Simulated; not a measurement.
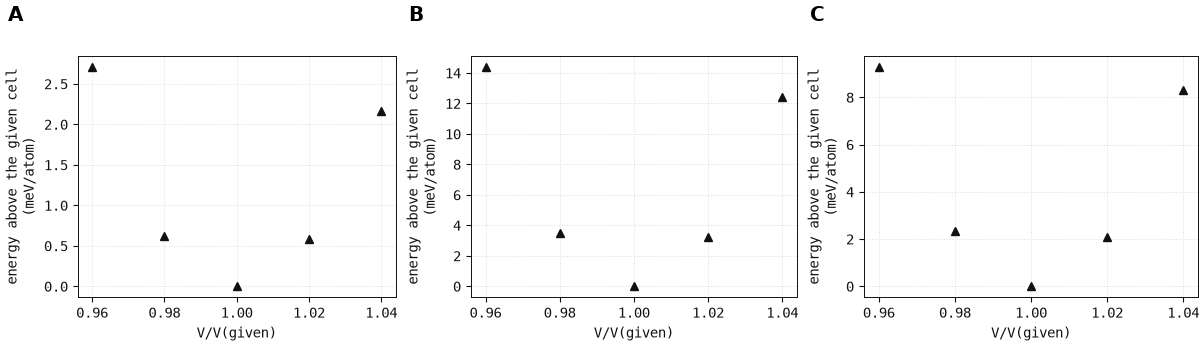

Each panel shows the energy above the given cell against V/V(given) for one of these solids: TaP, I4_1/amd (No. 141), 15.5 Å³/atom; Tl₂O, R-3m (No. 166), 24.0 Å³/atom; YSb, Fm-3m (No. 225), 28.8 Å³/atom.

Computed with an electronic-structure code: plane-wave density functional theory, PAW datasets, Gaussian smearing 0.05 eV: equation of state, the given zero-pressure cell scaled in volume with shape and atoms relaxed (as far as symmetry leaves them free). Level: RPBE with D4, no spin polarisation. The state reached is without moments.

### Which panel belongs to which solid?

A is Tl₂O (energy above the given cell from 0.00 meV/atom to 2.71 meV/atom); B is TaP (energy above the given cell from 0.00 meV/atom to 14.40 meV/atom); C is YSb (energy above the given cell from 0.00 meV/atom to 9.29 meV/atom).

For TaP, limits of the calculation: no spin-orbit coupling, which matters for these elements.

For Tl₂O, limits of the calculation: a gap on the mesh alone may be smaller or close between its points; no spin-orbit coupling, which matters for these elements.

For YSb, limits of the calculation: no spin-orbit coupling, which matters for these elements.

Run times: 15 of the runs behind this (inputs of 2 to 6 atoms) took 0.41 to 37 s of wall time each (median 7.7 s), on 4 threads of Arm Neoverse V2. Launch command: `dft run input.yaml --threads 4 --pin off --max-ram 8192MiB --backend cpu --events-out ev --progress --plain --runs-dir out`. The hosts were shared, so the times are rough. The program was a development build.
